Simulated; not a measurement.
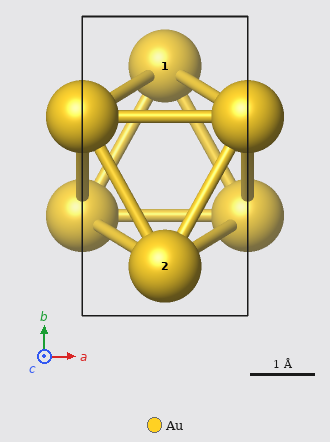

Figure 1. The input geometry (ball-and-stick view of the cell 2 times as large as that of the calculation, set on its symmetry axes, along the c axis; atoms are numbered from 1 in the order of the input). An atom can appear more than once, as a periodic image.

Au: single-point calculation

- system: Au (2 atoms in the cell)
- method: DFT PBEsol, scalar-relativistic, plane waves, PAW, no spin polarisation

The structure derives from a Materials Project entry. It belongs to a series of runs on one base structure; here: strain -0.080 along x and y, +0.000 along z, atoms carried along. Figures and captions count atoms from 1; the log counts them from 0 in places.

**Log**
```
Engine: dft, x86_64-unknown-linux-gnu
Pseudopotentials: kind: paw
Pseudopotential: Au, paw, valence charge 19, recommended cutoff 420 eV (normal), Au.paw
Functional definition: PBEsol
  exchange = pbesol_x
  correlation = pbesol_c
Crystal: 2 atoms, lattice volume = 29.879 Å³
Basis set: ecut = 420 eV, 595 PW (Γ), exchange–correlation on 36×36×72 points (8 copies of the dense FFT grid, shifted against one another)
Bands: 23, of which v1, the nominal top of the filled ones, is band 19 counted from 1 (18 counted from 0)
Symmetry: 8 space group operations
Space group: Cmcm (ITA 63), of the structure as read, at distance tolerance 3.1e-5 Å
k-points: 666 of 4000
Non-local potential: Au, projectors of the file, l = 0: 3, l = 1: 2, l = 2: 2, l = 3: 1
PAW form: soft (Blöchl's): semilocal exchange-correlation on the pseudo side does not see the compensation charge
PAW frozen core: Au, regenerated for the run's functional, and the local potential with it (the file was generated under x = pbe(κ = 0.804, μ = 0.2195149727645171), c = pbe(β = 0.06672455060314922))
PAW one-centre angular grid: Au, 590 points (default); XC on 64 Gauss nodes
Initial density: superposition of atomic densities (neutral atoms: chi_scale 0, normalization atom), corrected by the library's trained network
Initial wavefunctions: pseudopotential atomic-orbital guess
Functional: x = pbesol(κ = 0.804, μ = 0.12345679012345678), c = pbesol(β = 0.046)
SCF iter   1: F=—  HF=-26013.640094 eV  |F-HF|=—  |Δ(HF+E_count)|=         —  Δρ=7.92e-3  dr2=1.67e-2  ethr=1.77e-3  ⟨swp⟩=4.3  Hψ=56304  notcnv=0
preconditioner: auto → Kerker (q_TF=auto, 2.840 Å⁻¹)  [metal: Δε(μ)=0.010 eV  Ē_g=12.362 eV  σ=0.150 eV  W_gap=0.04  n_scr=10 (ndim 8)  ℏωp=31.9 eV  f_vac=0.000  D(μ)=0.39/eV (n_scr^D=2)]
SCF iter   2: F=—  HF=-26013.636652 eV  |F-HF|=—  |Δ(HF+E_count)|=   3.44e-3  Δρ=3.61e-3  dr2=3.30e-3  ethr=4.39e-5  ⟨swp⟩=2.0  Hψ=27918  notcnv=0
SCF iter   3: F=—  HF=-26013.635682 eV  |F-HF|=—  |Δ(HF+E_count)|=   9.69e-4  Δρ=7.21e-4  dr2=8.42e-5  ethr=8.69e-6  ⟨swp⟩=2.0  Hψ=21474  notcnv=0
SCF iter   4: F=—  HF=-26013.635702 eV  |F-HF|=—  |Δ(HF+E_count)|=   2.00e-5  Δρ=1.28e-4  dr2=3.03e-6  ethr=2.22e-7  ⟨swp⟩=2.4  Hψ=24868  notcnv=0
SCF iter   5: F=—  HF=-26013.635702 eV  |F-HF|=—  |Δ(HF+E_count)|=   4.56e-8  Δρ=2.83e-5  dr2=2.52e-7  ethr=7.97e-9  ⟨swp⟩=2.3  Hψ=27020  notcnv=0
SCF iter   6: F=-26013.635702 eV  HF=-26013.635702 eV  |F-HF|=1.04e-9  |Δ(HF+E_count)|=   4.54e-8  Δρ=4.95e-6  dr2=5.44e-9  ethr=2.63e-10  ⟨swp⟩=8.0  Hψ=89494  notcnv=0
SCF 1 converged in 6 iterations: F = -26013.635702 eV  dr2 = 5.44e-9
  greatest PAW one-centre occupation: 1.001 electrons in one spin orbital (limit 2), on the Au atom at site 1 (counted from 0), in its partial waves of l = 0
```

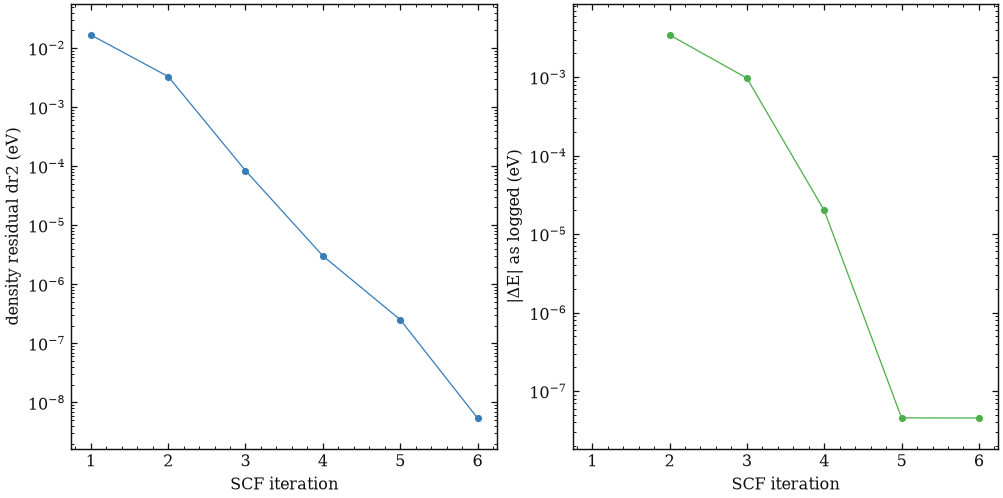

Figure 2. Convergence of the self-consistent field: density residual dr2 and size of the energy change against the SCF iteration. The residual falls at every step.

```
SCF converged after 6 iterations
Free energy (F): -26013.635702 eV
Harris-Foulkes:  -26013.635702 eV  (|F-HF|=1.04e-9)
Internal energy: -26013.631450 eV  (E = F + TS)
E sigma→0 (E₀):  -26013.633576 eV
Entropy (-TS):   -0.004252 eV (-2.126 meV/atom)
Fermi energy:    24.393080 eV
--- Per-component energies (eV) ---
  E_band       = -297.184755
  E_kinetic    = 1218.010452
  E_local      = -3046.282706  (includes V_loc(G=0)·N_el)
  E_nonlocal   = 154.611804
  E_hartree    = 1329.116242
  E_xc         = -457.191623
  E_vxc        = -554.600524  (∫ρ·V_xc dr)
  E_paw        = -19131.597157  (= ΣΔE_a)
  E_vpaw       = -727.157423  (= ΣTr[D̂ρ^β])
  E_aug_tail   = 0.002776  (compensation charges beyond the density's cutoff)
  E_ewald      = -6080.920196
  E_core_change = 0.618958  (= ΣΔE_core)
  E_smearing   = -0.004252  (= −TS)
  E_closure    = -0.000000  (closes the sum)
  Σ components = -26013.635702   (vs F -26013.635702, Δ=0.00e0)
--- Forces (eV/Å), atoms counted from 1 ---
  atom   1  Au     0.00000000     0.02403376     0.00000000
  atom   2  Au     0.00000000    -0.02403376     0.00000000
  max |Σ_I F_I| component: 0.00e0 eV/Å
--- Stress (GPa, compression-positive) ---
       53.837973       0.000000       0.000000
        0.000000      39.463742       0.000000
        0.000000       0.000000      20.078723
  P = ⅓ Tr σ = 37.7935 GPa (377.935 kbar)
--- Band table (eV; the first three rows and the last of 666) ---
  k-point 0: bands = ["-81.6842", "-81.6722", "-33.1730", "-32.9520", "-32.9294", "-32.9264", "-32.9243", "-32.9002", "12.9228", "15.2032", "17.9844", "18.5107", "18.8165", "19.3414", "19.5849", "20.7255", "20.9737", "21.7981", "21.9836", "22.1277", "26.4812", "38.2762", "39.1287"]
  k-point 1: bands = ["-81.6839", "-81.6725", "-33.1672", "-32.9515", "-32.9354", "-32.9270", "-32.9237", "-32.9008", "12.9996", "15.1897", "17.9785", "18.5087", "18.8010", "19.3354", "19.5698", "20.7659", "21.0154", "21.3559", "21.9633", "22.1111", "27.0746", "37.9720", "39.3648"]
  k-point 2: bands = ["-81.6830", "-81.6733", "-33.1501", "-32.9537", "-32.9489", "-32.9288", "-32.9220", "-32.9025", "13.2231", "15.1384", "17.9693", "18.5065", "18.7584", "19.3232", "19.5285", "20.4366", "20.8874", "21.1310", "21.9009", "22.0592", "28.4437", "37.3806", "39.6270"]
  k-point 665: bands = ["-81.6540", "-81.6540", "-33.3455", "-33.3455", "-32.9993", "-32.9993", "-32.9929", "-32.9929", "15.7713", "15.7713", "17.0301", "17.0301", "20.8911", "20.8911", "21.4987", "21.4987", "22.8641", "22.8641", "24.2754", "24.2754", "29.1179", "29.1179", "36.4755"]
```

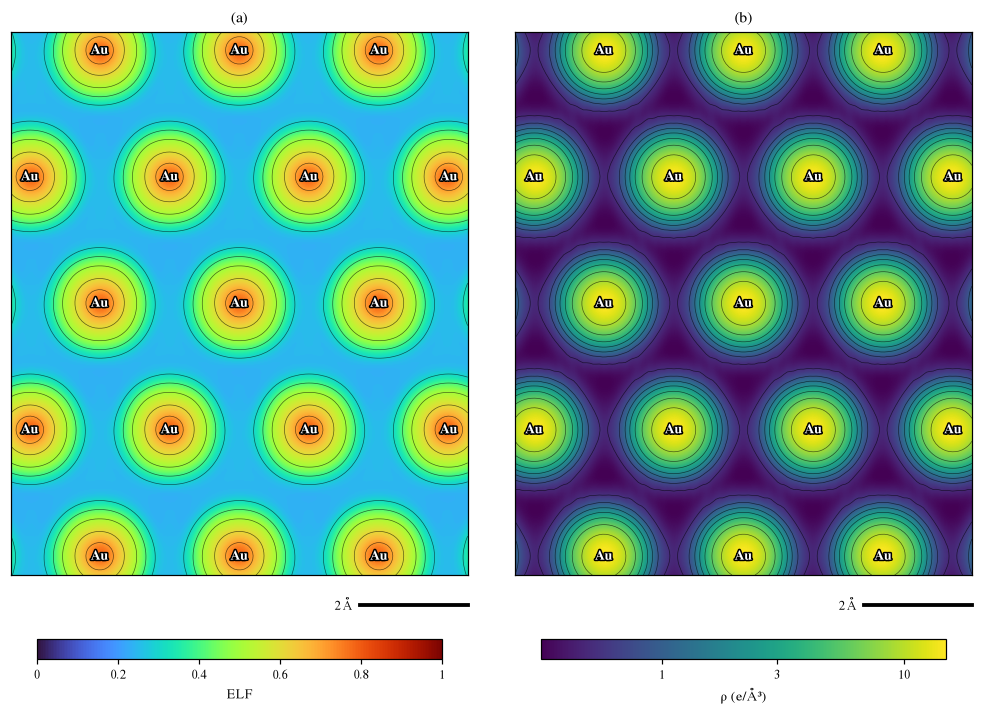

Figure 3. (a) electron localisation function; (b) valence pseudo-density on the (001) plane of the conventional cell. Au–Au (2.60 Å): ρ at the midpoint is about 0.49 e/Å³; the ELF is about 0.25 at the midpoint (no shared electron pair). Au–Au (2.69 Å): ρ at the midpoint is about 0.42 e/Å³; the ELF is about 0.25 at the midpoint; no localised pair between them. Away from the nuclei the density in this plane falls to 0.32 e/Å³ at its lowest. The strong features right at Au lie inside the PAW spheres (semicore, d or f shells) and say nothing about bonding. In a PAW calculation such maps are meaningful between the atoms, not at the nuclei.

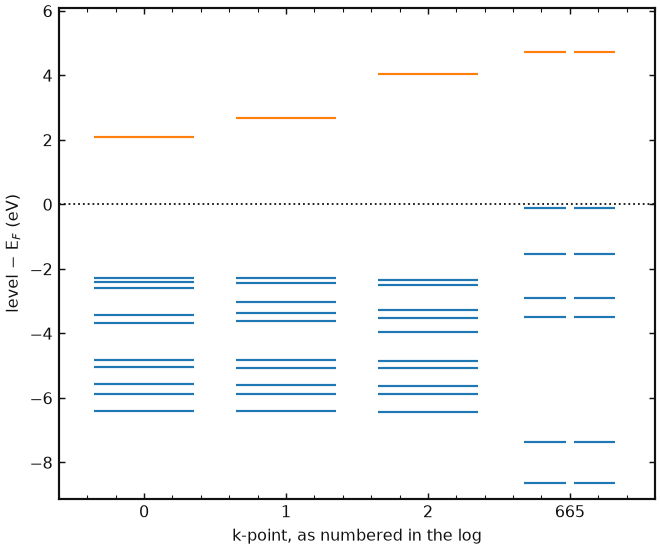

Figure 4. Kohn–Sham levels near the Fermi level (dotted) at the few k-points that the log prints; levels within 0.02 eV of each other stand side by side. The system is metallic on the full mesh.

The run was set up as follows.

**Input file**
```yaml
crystal:
  lattice:
    - [1.2984051678, -2.351458383, 0.0]
    - [1.2984051678, 2.351458383, 0.0]
    - [0.0, 0.0, 4.89316961]
  atoms:
    - { symbol: Au, position: [0.66532797, 0.33467203, 0.25] }
    - { symbol: Au, position: [0.33467203, 0.66532797, 0.75] }
basis:
  ecutwfc: 420
kpoints:
  mp_grid: { grid: [20, 20, 10] }
hamiltonian:
  xc: pbesol
scf:
  occupations: { method: gaussian, width: 0.15 }
output:
  forces: true
  stress: true
  eigenvalues: true
  write_density: true
  write_potential: true
  elf: true
  volumetric_format: npy
```

Run as:
```bash
dft run input.yaml --threads 1 --pin off --max-ram 2560MiB --backend cpu --events-out ev --progress --plain --runs-dir out
```

**Summary**

```tsv
quantity	value
outcome	converged
space group (tolerance 0.01 Å)	Cmcm (63)
electrons treated	38
free energy	−26013.6357 eV
Fermi energy	24.393 eV
gap on the k-point mesh	none (metallic)
pressure	37.79 GPa
largest force (length of the vector)	0.024 eV/Å
hardware	1 thread of Intel Xeon (Granite Rapids), 32 GiB of memory available, shared host
wall time	12 s
peak memory	0.63 GiB
```

**Remarks**

Spin–orbit coupling is left out, which matters for Au.
